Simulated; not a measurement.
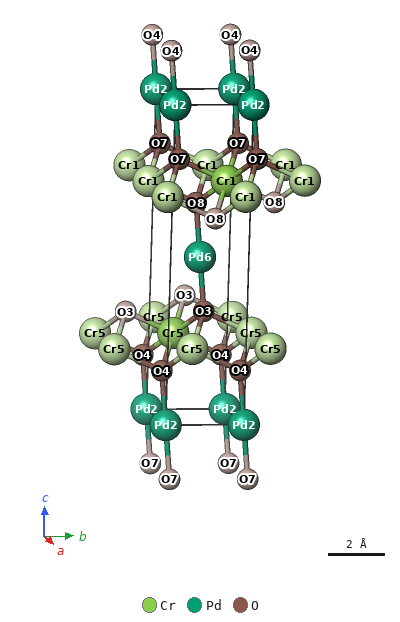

Figure 1. The structure (ball-and-stick view of the reduced cell, seen slightly off an axis; neighbours outside the cell are drawn fainter; atoms are numbered from 1 in the order of the input). An atom can appear more than once, as a periodic image. Near neighbours in the periodic cell (some may lie outside the picture): Cr has 6 O at 1.97 Å; Pd has 2 O at 2.01 Å; O has 3 Cr at 1.97 Å and 1 Pd at 2.01 Å.

## Single-point calculation, with input and output: CrPdO$_{2}$ (part 1 of 2)

System: CrPdO$_{2}$ (R-3m, 8 atoms in the cell).
Method: DFT PBE, scalar-relativistic, plane waves, PAW, spin-polarised.

The structure derives from a Materials Project entry. It belongs to a series of runs on one base structure; here: volume dafm2: 1.0 V/V0. Figures and captions count atoms from 1; the log counts them from 0 in places.

What the program printed:
```
basis.fft_grid_basis auto: the FFT boxes are laid along the combinations [[1, -1, 0], [0, 1, 0], [0, -1, 1]] of the cell's own vectors, 2.944, 12.158 and 2.944 Å long. The dense box has 20×90×20 points. Along the cell's own vectors, as sized, it would have 90×90×90, 20.25 times as many. Of the 12 symmetry operations that the crystal satisfies within crystal.symmetry.tolerance (time reversal apart; of a slab, those that keep its plane) the dense box along the cell's own vectors carries 12, and the one as laid loses 8 of those. basis.fft_grid_basis: typed keeps the cell's own vectors: state it where this run's energies or levels are differenced outside the engine with another run's, or held beside a run that keeps those vectors. Those combinations have planes normal to reciprocal vector 3, as the cell's own vectors have. Each planar average written beside output.write_density, output.write_potential has a row for each plane of the box: 20. The volumetric files lie along those combinations, not along the cell's own vectors: a cube or XSF file states them, and fields.json those of NumPy files.
Engine: dft, x86_64-unknown-linux-gnu
Pseudopotentials: kind: paw
Pseudopotential: Cr, paw, valence charge 14, recommended cutoff 420 eV (normal), Cr.paw
Pseudopotential: Pd, paw, valence charge 18, recommended cutoff 420 eV (normal), Pd.paw
Pseudopotential: O, paw, valence charge 6, recommended cutoff 420 eV (normal), O.paw
Functional definition: PBE
  parameter kappa = 0.804
  parameter beta = 0.06672455060314922
  exchange = pbe_x(kappa = kappa, mu = beta*pi^2/3)
  correlation = pbe_c(beta = beta)
Crystal: 8 atoms, lattice volume = 90.370 Å³
Basis set: ecut = 420 eV, 1757 PW (Γ), FFT grids on a1−a2, a2, −a2+a3, exchange–correlation on 40×180×40 points (8 copies of the dense FFT grid, shifted against one another)
Bands: 57, of which v1, the nominal top of the filled ones, is band 44 counted from 1 (43 counted from 0)
Symmetry: 12 space group operations
Space group: R-3m (ITA 166), of the structure as read, at distance tolerance 4.5e-5 Å
Magnetic group: BNS 166.102 (UNI 1332), of the structure as read, at distance tolerance 4.5e-5 Å
k-points: 290 of 2916
Non-local potential: Cr, projectors of the file, l = 0: 3, l = 1: 2, l = 2: 3, l = 3: 1
Non-local potential: Pd, projectors of the file, l = 0: 2, l = 1: 2, l = 2: 2, l = 3: 1
Non-local potential: O, projectors of the file, l = 0: 2, l = 1: 2, l = 2: 1
PAW form: soft (Blöchl's): semilocal exchange-correlation on the pseudo side does not see the compensation charge
PAW one-centre angular grid: Cr, 590 points (default); XC on 64 Gauss nodes
PAW one-centre angular grid: Pd, 590 points (default); XC on 64 Gauss nodes
PAW one-centre angular grid: O, 110 points (default); XC on 64 Gauss nodes
Initial density: superposition of atomic densities (chi_scale 0.1, normalization cell, long waves kept (reshape's long-wave potential 0.23 eV rms))
Starting moments: Σ|m| = 6 μB on 2 of 8 sites
Starting magnetic order: antiferromagnet; a translation exchanges its spin sublattices: spin-degenerate at every k-point
Initial wavefunctions: pseudopotential atomic-orbital guess
Functional: x = pbe(κ = 0.804, μ = 0.2195149727645171), c = pbe(β = 0.06672455060314922)
SCF iter   1: F=—  HF=-22972.942137 eV  |F-HF|=—  |Δ(HF+E_count)|=         —  Δρ=6.75e-2 (↑6.75e-2 ↓6.75e-2)  dr2=1.99e1  dr2_m=4.93e-1  M=0.000 μB ∫|m|=5.748 μB  β_m=0.30  ethr=3.10e-3  ⟨swp⟩=5.5  Hψ=54448  notcnv=0  defer=122
preconditioner: auto → Kerker (q_TF=auto, 2.716 Å⁻¹)  [metal: Δε(μ)=0.004 eV  Ē_g=9.819 eV  σ=0.100 eV  W_gap=0.02  n_scr=34 (ndim 8)  ℏωp=29.2 eV  f_vac=0.000  D(μ)=3.85/eV (n_scr^D=40)]
spin=Collinear: Kerker preconditioning applied to the charge; magnetization (m = ρ↑ − ρ↓) channel mixes plain (no charge-response kernel on spin).
SCF iter   2: F=—  HF=-22971.710331 eV  |F-HF|=—  |Δ(HF+E_count)|=    1.23e0  Δρ=3.68e-2 (↑3.68e-2 ↓3.68e-2)  dr2=2.01e0  dr2_m=2.84e-1  M=0.000 μB ∫|m|=5.816 μB  β_m=0.30  ethr=3.10e-3  ⟨swp⟩=2.0  Hψ=25309  notcnv=0  defer=1126
Mixer restart at iter 2: flushing history
spin-set hold released at iteration 2 (the charge has settled, or the pull on large starting moments outlasts its swing): the magnetisation degrees of freedom join the quasi-Newton model from the next iteration; the mixer history was flushed
SCF iter   3: F=—  HF=-22971.734138 eV  |F-HF|=—  |Δ(HF+E_count)|=   2.38e-2  Δρ=2.62e-2 (↑2.62e-2 ↓2.62e-2)  dr2=8.51e-1  dr2_m=1.83e-1  M=0.000 μB ∫|m|=5.847 μB  β_m=0.57  ethr=2.29e-3  ⟨swp⟩=2.0  Hψ=21585  notcnv=0  defer=1218
SCF iter   4: F=—  HF=-22971.923880 eV  |F-HF|=—  |Δ(HF+E_count)|=   1.90e-1  Δρ=1.18e-2 (↑1.18e-2 ↓1.18e-2)  dr2=4.57e-1  dr2_m=1.12e-2  M=0.000 μB ∫|m|=5.719 μB  β_m=0.50  ethr=9.67e-4  ⟨swp⟩=2.0  Hψ=24883  notcnv=0  defer=1220
SCF iter   5: F=—  HF=-22971.890984 eV  |F-HF|=—  |Δ(HF+E_count)|=   3.29e-2  Δρ=3.17e-3 (↑3.17e-3 ↓3.17e-3)  dr2=2.73e-2  dr2_m=2.63e-3  M=0.000 μB ∫|m|=5.816 μB  β_m=0.54  ethr=5.19e-4  ⟨swp⟩=2.0  Hψ=22873  notcnv=0  defer=1140
SCF iter   6: F=—  HF=-22971.891488 eV  |F-HF|=—  |Δ(HF+E_count)|=   5.03e-4  Δρ=1.26e-3 (↑1.26e-3 ↓1.26e-3)  dr2=3.01e-3  dr2_m=1.23e-4  M=0.000 μB ∫|m|=5.795 μB  β_m=0.73  ethr=3.10e-5  ⟨swp⟩=2.9  Hψ=25346  notcnv=0  defer=1140
SCF iter   7: F=—  HF=-22971.892509 eV  |F-HF|=—  |Δ(HF+E_count)|=   1.02e-3  Δρ=4.37e-4 (↑4.37e-4 ↓4.37e-4)  dr2=1.07e-3  dr2_m=1.43e-5  M=0.000 μB ∫|m|=5.793 μB  β_m=0.80  ethr=3.42e-6  ⟨swp⟩=2.0  Hψ=22307  notcnv=0  defer=1140
SCF iter   8: F=—  HF=-22971.892521 eV  |F-HF|=—  |Δ(HF+E_count)|=   1.13e-5  Δρ=1.27e-4 (↑1.27e-4 ↓1.27e-4)  dr2=1.00e-4  dr2_m=1.20e-7  M=0.000 μB ∫|m|=5.788 μB  β_m=0.87  ethr=1.21e-6  ⟨swp⟩=2.0  Hψ=20399  notcnv=0  defer=1140
SCF iter   9: F=—  HF=-22971.892525 eV  |F-HF|=—  |Δ(HF+E_count)|=   4.27e-6  Δρ=8.63e-5 (↑8.63e-5 ↓8.63e-5)  dr2=2.62e-5  dr2_m=7.67e-7  M=0.000 μB ∫|m|=5.787 μB  β_m=0.93  ethr=1.14e-7  ⟨swp⟩=2.0  Hψ=21770  notcnv=0  defer=1140
SCF iter  10: F=—  HF=-22971.893819 eV  |F-HF|=—  |Δ(HF+E_count)|=   1.29e-3  Δρ=1.86e-5 (↑1.86e-5 ↓1.86e-5)  dr2=8.81e-7  dr2_m=1.21e-8  M=0.000 μB ∫|m|=5.787 μB  β_m=0.97  ethr=2.98e-8  ⟨swp⟩=2.0  Hψ=27125  notcnv=0  defer=1140
iter 11 met the thresholds in force, and the SCF goes on: an eigenvalue changes by 0.86 meV, over its tolerance of 0.50 meV (output.eigenvalues, Limitations)
SCF iter  11: F=-22971.893820 eV  HF=-22971.893820 eV  |F-HF|=1.18e-8  |Δ(HF+E_count)|=   3.98e-7  Δρ=4.69e-6 (↑4.69e-6 ↓4.69e-6)  dr2=9.85e-8  dr2_m=1.07e-9  M=0.000 μB ∫|m|=5.787 μB  β_m=0.98  ethr=1.14e-10  ⟨swp⟩=12.9  Hψ=100277  notcnv=0
SCF iter  12: F=-22971.893820 eV  HF=-22971.893820 eV  |F-HF|=1.00e-8  |Δ(HF+E_count)|=   3.31e-8  Δρ=2.45e-6 (↑2.45e-6 ↓2.45e-6)  dr2=1.58e-8  dr2_m=4.61e-11  M=0.000 μB ∫|m|=5.787 μB  ethr=1.12e-10  ⟨swp⟩=5.2  Hψ=85381  notcnv=0
SCF 1 converged in 12 iterations: F = -22971.893820 eV  dr2 = 1.58e-8
  greatest PAW one-centre occupation: 1.000 electrons in one spin orbital (limit 2), on the Cr atom at site 4 (counted from 0), in its partial waves of l = 0
```

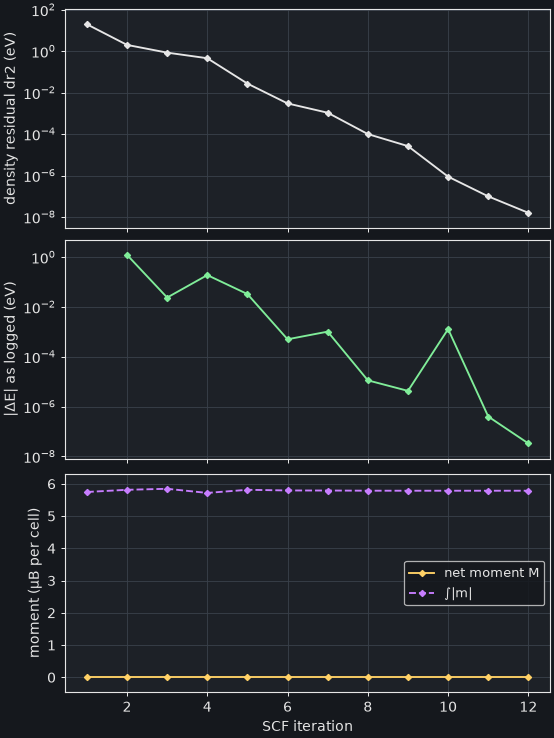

Figure 2. Convergence of the self-consistent field: density residual dr2, size of the energy change and magnetic moment against the SCF iteration. The residual falls at every step. The net moment stays at 0.0 μB per cell.

```
SCF converged after 12 iterations
an eigenvalue changed by more than its tolerance at an iteration that met the thresholds in force, so the SCF went on 1 time: the last check found none over its tolerance
Magnetization: 0.0000 μB (44.0000 up, 44.0000 down)
Absolute magnetization: 5.7924 μB (∫|ρ↑−ρ↓|, with the PAW one-centre terms)
Spin contamination: 2.9647 ħ² per cell (⟨S²⟩ above its minimum at these occupations)
Per-site moments (μB) at R_I (Å): [(2.296386339588162, 0.8133653653747257), (2.0120834658066635e-16, 0.8292672133656752), (0.007022614661674307, 0.8133653653747257), (0.00702261466167518, 0.8133653653747256), (-2.296386339588163, 0.8133653653747256), (-1.998701660307153e-16, 0.8292672133656745), (-0.007022614661674319, 0.8133653653747257), (-0.007022614661675002, 0.8133653653747263)]
Free energy (F): -22971.893820 eV
Harris-Foulkes:  -22971.893820 eV  (|F-HF|=1.00e-8)
Internal energy: -22971.887545 eV  (E = F + TS)
E sigma→0 (E₀):  -22971.890682 eV
Entropy (-TS):   -0.006274 eV (-0.784 meV/atom)
Fermi energy:    13.711799 eV
--- Per-component energies (eV) ---
  E_band       = -857.300506
  E_kinetic    = 2408.030166
  E_local      = -8403.989750  (includes V_loc(G=0)·N_el)
  E_nonlocal   = 790.809720
  E_hartree    = 3389.454752
  E_xc         = -907.289703
  E_vxc        = -1150.147568  (∫ρ·V_xc dr)
  E_paw        = -10525.256452  (= ΣΔE_a)
  E_vpaw       = -1280.926439  (= ΣTr[D̂ρ^β])
  E_aug_tail   = 0.011268  (compensation charges beyond the density's cutoff)
  E_ewald      = -9723.657546
  E_smearing   = -0.006274  (= −TS)
  E_closure    = -0.000000  (closes the sum)
  Σ components = -22971.893820   (vs F -22971.893820, Δ=0.00e0)
--- Forces (eV/Å), atoms counted from 1 ---
  atom   1  Cr    -0.00000000    -0.00000000    -0.00000000
  atom   2  Pd    -0.00000000     0.00000000    -0.00000000
  atom   3  O      0.00000000     0.00000000    -0.18477163
  atom   4  O     -0.00000000    -0.00000000     0.18477163
  atom   5  Cr    -0.00000000     0.00000000     0.00000000
  atom   6  Pd    -0.00000000    -0.00000000     0.00000000
  atom   7  O      0.00000000     0.00000000    -0.18477163
  atom   8  O     -0.00000000    -0.00000000     0.18477163
  max |Σ_I F_I| component: 1.39e-17 eV/Å
--- Stress (GPa, compression-positive) ---
        2.796465      -0.000000      -0.000000
       -0.000000       2.796465      -0.000000
       -0.000000      -0.000000       4.525293
  P = ⅓ Tr σ = 3.3727 GPa (33.727 kbar)
--- Band table (eV; the first three rows and the last of 580) ---
  k-point 0 ↑: bands = ["-70.4654", "-70.4654", "-59.3644", "-56.5008", "-36.5783", "-36.5781", "-35.9312", "-35.9312", "-35.9312", "-35.9312", "-30.7133", "-30.6412", "-30.6412", "-27.8826", "-27.8473", "-27.8473", "-6.6884", "-6.5095", "-5.3152", "-5.0723", "5.5574", "6.7797", "7.7655", "7.7655", "8.0140", "8.2747", "8.2747", "9.1769", "9.2145", "9.7786", "10.2598", "10.2598", "10.8594", "10.8594", "11.4766", "11.4766", "11.4850", "11.4850", "12.2246", "12.2246", "12.5559", "12.5559", "13.0195", "13.0195", "13.2242", "15.3714", "15.3714", "15.7745", "16.6207", "16.6207", "16.9943", "17.7725", "17.8885", "17.8885", "18.7413", "19.8441", "22.6487"]
```

The PBE single point behind this (8 atoms in its input) needed 94 s (wall time) on one thread of Intel Xeon Platinum 8581C (Emerald Rapids), with a peak memory of 1.7 GiB. Command: `dft run input.yaml --threads 1 --pin off --max-ram 2560MiB --backend cpu --events-out ev --progress --plain --runs-dir out`. The host was shared, and the program was a development build.
